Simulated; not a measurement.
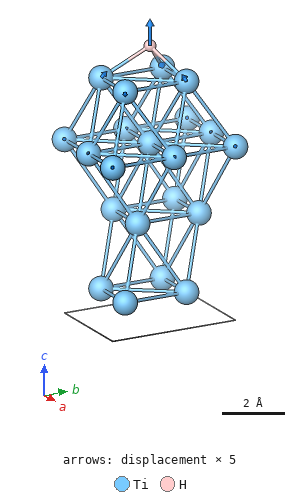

A constrained relaxation of a slab of composition Ti₁₆H (cut from the Fm-3m phase). The starting structure is drawn; blue arrows show the displacements, magnified 5 times.

A ball-and-stick model of the cell of the calculation, outlined in the plane, without the vacuum (origin shifted), seen slightly off an axis.

Case: H put at a hollow Ti-Ti-Ti site. The slab is the (1 1 1) face of Ti with H on it. 8 atoms are held fixed.

Method: DFT PBE+D3(BJ), scalar-relativistic, plane waves, PAW.

The input:
```yaml
crystal:
  lattice:
    - [5.7102790052, 0.0, 0.0]
    - [-2.8551395026, 4.9452466812, 0.0]
    - [0.0, 0.0, 25.9936349258]
  atoms:
    - { symbol: Ti, position: [0.3333333333, 0.1666666667, 0.3270031307] }
    - { symbol: Ti, position: [0.3333333333, 0.6666666667, 0.3270031307] }
    - { symbol: Ti, position: [0.8333333333, 0.1666666667, 0.3270031307] }
    - { symbol: Ti, position: [0.8333333333, 0.6666666667, 0.3270031307] }
    - { symbol: Ti, position: [0.6666666667, 0.3333333333, 0.4166870726] }
    - { symbol: Ti, position: [0.6666666667, 0.8333333333, 0.4166870726] }
    - { symbol: Ti, position: [0.1666666667, 0.3333333333, 0.4166870726] }
    - { symbol: Ti, position: [0.1666666667, 0.8333333333, 0.4166870726] }
    - { symbol: Ti, position: [0.0, 0.5, 0.5079464454] }
    - { symbol: Ti, position: [0.0, 0.0, 0.5079464454] }
    - { symbol: Ti, position: [0.5, 0.5, 0.5079464454] }
    - { symbol: Ti, position: [0.5, 0.0, 0.5079464454] }
    - { symbol: Ti, position: [0.3333333333, 0.6666666667, 0.5933939014] }
    - { symbol: Ti, position: [0.3333333333, 0.1666666667, 0.5933939014] }
    - { symbol: Ti, position: [0.8333333333, 0.6666666667, 0.5933939014] }
    - { symbol: Ti, position: [0.8333333333, 0.1666666667, 0.5933939014] }
    - { symbol: H, position: [0.0, 0.0, 0.6310954388] }
basis:
  ecutwfc: 420
kpoints:
  mp_grid: { grid: [6, 6, 1] }
hamiltonian:
  xc: pbe
  dispersion: d3bj
scf:
  occupations: { method: gaussian, width: 0.1 }
output:
  forces: true
  eigenvalues: true
  write_density: true
  write_potential: true
  elf: true
  volumetric_format: npy
relax:
  adjacent_minimum: "off"
  f_tol: 0.03
  max_steps: 70
  constraints: [{ sites: [0, 1, 2, 3, 4, 5, 6, 7] }]
efield:
  axis: 3
  dipole_correction: true
  ramp_width: 0.04
```

Command:
```bash
dft run input.yaml --threads 2 --pin off --max-ram 5120MiB --backend cpu --events-out ev --progress --plain --runs-dir out
```

Describe the change and its energy.

The largest move is that of H17, 0.18 Å along the normal (+c). Largest moves by element: H 0.18 Å, Ti 0.06 Å. The lattice vectors keep their values. Among the contacts that change: Ti14–Ti15 2.855 → 2.780 Å, Ti14–Ti15 (another image) 2.855 → 2.930 Å, Ti14–H17 1.918 → 1.956 Å, Ti11–Ti14 2.766 → 2.801 Å. Among the angles between lasting bonds that change: Ti14–H17–Ti15 96.2° → 90.6°. After 2 geometry steps the energy has fallen by 49.7 meV per cell of the calculation. The largest force component left free by the constraints goes from 0.35 to 0.028 eV/Å. Cost: 56 s on 2 threads of Intel(R) Xeon(R) 6975P-C (Granite Rapids) (shared host), peak memory 1.5 GiB.

Limits of the set-up: the periodic images lie only 5.7 Å apart, so the values are limited by the cell's size.
